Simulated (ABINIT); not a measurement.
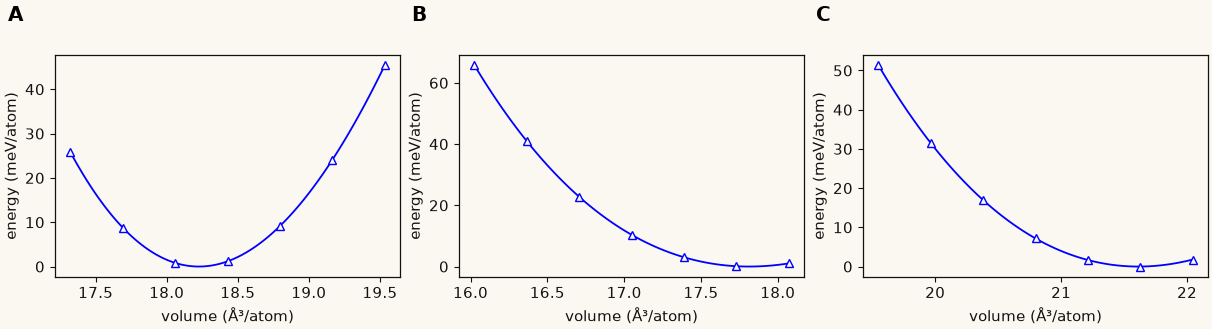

Each panel shows the energy against volume for one of these solids: Ag, Fm-3m (No. 225); BaO, Fm-3m (No. 225); Nb, Im-3m (No. 229).

Computed with ABINIT 10.8.3: plane-wave DFT, no spin polarisation; energies at scaled volumes of the given cell, shape and fractions fixed, counted from the fit's minimum, third-order Birch-Murnaghan fit. Level: PBE.

### Which panel belongs to which solid?

A is Nb (energy from 0.81 meV/atom to 45.41 meV/atom, V0 18.23 Å³/atom, B0 171 GPa); B is Ag (energy from 0.12 meV/atom to 65.74 meV/atom, V0 17.81 Å³/atom, B0 91.2 GPa); C is BaO (energy from 0.00 meV/atom to 51.32 meV/atom, V0 21.61 Å³/atom, B0 69.2 GPa).

For Ag, limits of the calculation: pressures at fixed basis lie under the slope of the energies.

For BaO, limits of the calculation: pressures at fixed basis lie under the slope of the energies.

For Nb, limits of the calculation: pressures at fixed basis lie under the slope of the energies.

Timing: 3 timed runs behind this (PBE equation of state) needed 55 s to 5.5 min of wall time each, on one thread of Arm Neoverse V1 or Arm Neoverse V2. Launch command: `abinit run.abi > log 2>&1`. The hosts were shared, so the times are rough.
